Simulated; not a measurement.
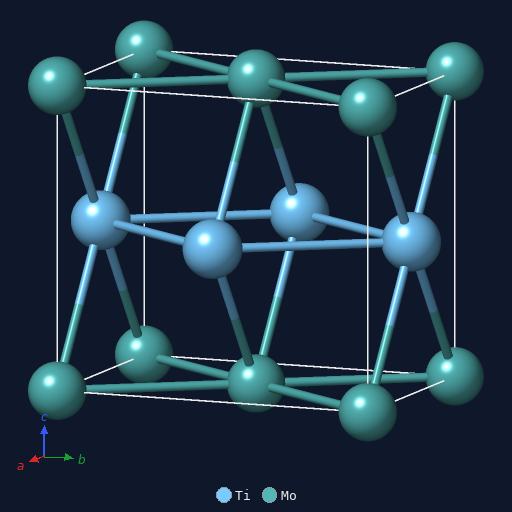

System: TiMo, space group Cmmm (No. 65). The picture shows the cell.

Starting cell:
```xyz
4
Lattice="3.1841 0.0000 0.0000 0.0000 4.6631 0.0000 0.0000 0.0000 4.2990" Properties=species:S:1:pos:R:3 pbc="T T T"
Ti    1.5920    0.0000    2.1495
Ti    0.0000    2.3315    2.1495
Mo    0.0000    0.0000    0.0000
Mo    1.5920    2.3315    0.0000
```

How it was computed, with an electronic-structure code: energy, stress and cell of a relaxed crystal along a series of strains, atoms and what the cell freedom names relaxed within the symmetry; plane waves with PAW datasets, Γ-centred k mesh; energies extrapolated to zero smearing. Level: PBE, no spin polarisation.

| setting | value |
| --- | --- |
| wave cutoff | 420 eV |
| k mesh | 14×10×10 |
| occupations | Gaussian |
| smearing width | 0.1 eV |
| strain kind | stretch along c with a and b held |
| cell freedom | cell held, only c stretched |

What does the calculation give for the energy change against strain? The strain takes the values −4.5, −3.0, −1.5, 0.0, 1.5, 3.0, 4.5 %.

The energy rises on both sides of the starting structure, which is therefore the lowest of these points. The energy change is 27.28 meV/atom at strain −4.5 % and 22.97 meV/atom at 4.5 %; the lowest computed point is at strain 0.0 % (0.00 meV/atom). The solid is metallic at every point.

```
strain (%)  energy change (meV/atom)
      -4.5                     27.28
      -3.0                     11.61
      -1.5                      2.72
       0.0                      0.00
       1.5                      2.82
       3.0                     10.68
       4.5                     22.97
```

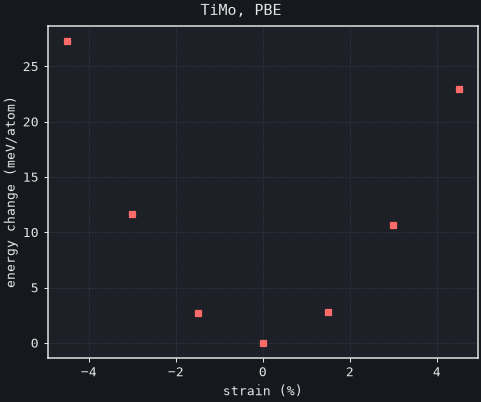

Keep in mind: given cell holds a small stress on this mesh.

Run times: 7 timed runs behind this (PBE single point; inputs of 4 atoms) took 19 to 54 s of wall time each (median 28 s), on one thread (processor not recorded). The program was a development build.
